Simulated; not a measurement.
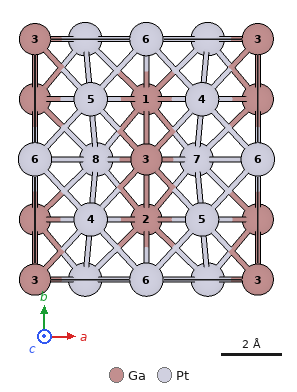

A crystal of Ga₃Pt₅ (built on the database_65 type) (coarse preliminary run), before the relaxation. Style: ball-and-stick. Shown: the conventional cell (2 times the calculation's cell), along the c axis. Lengths and directions refer to the drawn axes.

Case: structure reported for this formula (Cmmm, No. 65).

Computed with DFT PBE, scalar-relativistic, plane waves, PAW.

The input:
```yaml
crystal:
  lattice:
    - [3.72, -4.0155, 0.0]
    - [3.72, 4.0155, 0.0]
    - [0.0, 0.0, 3.948]
  atoms:
    - { symbol: Ga, position: [0.75, 0.25, 0.5] }
    - { symbol: Ga, position: [0.25, 0.75, 0.5] }
    - { symbol: Ga, position: [0.0, 0.0, 0.0] }
    - { symbol: Pt, position: [0.0, 0.5, 0.0] }
    - { symbol: Pt, position: [0.5, 0.0, 0.0] }
    - { symbol: Pt, position: [0.5, 0.5, 0.0] }
    - { symbol: Pt, position: [0.225, 0.225, 0.5] }
    - { symbol: Pt, position: [0.775, 0.775, 0.5] }
basis:
  ecutwfc: 420
kpoints:
  mp_grid: { grid: [4, 4, 4] }
hamiltonian:
  xc: pbe
scf:
  occupations: { method: gaussian, width: 0.1 }
  lower_state_search: "off"
output:
  forces: true
  stress: true
  eigenvalues: true
relax:
  adjacent_minimum: "off"
  f_tol: 0.04
  max_steps: 70
  cell: { stress_tol: 0.4 }
```

Run as
```bash
dft run input.yaml --threads 1 --pin off --max-ram 2560MiB --backend cpu --events-out ev --progress --plain --runs-dir out
```

Where does the relaxation end?

Over 4 accepted moves (5 points after the start) the energy falls by 61.1 meV per atom. The largest force component goes from 1.4 to 0.0071 eV/Å. Pressure: 7.39 GPa at the start and −0.01 GPa at the end. The SCF was repeated once at an unchanged geometry on a basis and grid sized afresh for the cell, which shifted the energy by 0.3 meV per atom at most. The largest moves relative to the cell, 0.28 Å, are those of Ga1 and Ga2. Ga2 goes along −b. Largest moves by element: Ga 0.28 Å, Pt 0.11 Å. The volume changes by +3.7 %, with a 7.440 → 7.581 Å (+1.9 %), b 8.031 → 8.125 Å (+1.2 %), c 3.948 → 3.972 Å (+0.6 %). Near-neighbour distances that change, for instance: Ga1–Ga3 2.816 → 3.051 Å, Ga1–Pt7 2.614 → 2.812 Å, Ga1–Pt6 2.816 → 2.645 Å, Pt6–Pt7 2.843 → 2.961 Å. The space group stays Cmmm (No. 65). Cost: 94 s on 1 thread of Arm Neoverse V1, on a shared host, peak memory 0.48 GiB.

The end point in the same view:

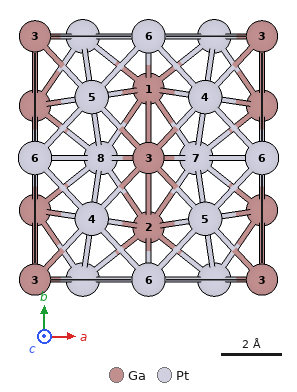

Limits of the set-up: the k-point mesh may be coarse for a cell with partly filled bands.
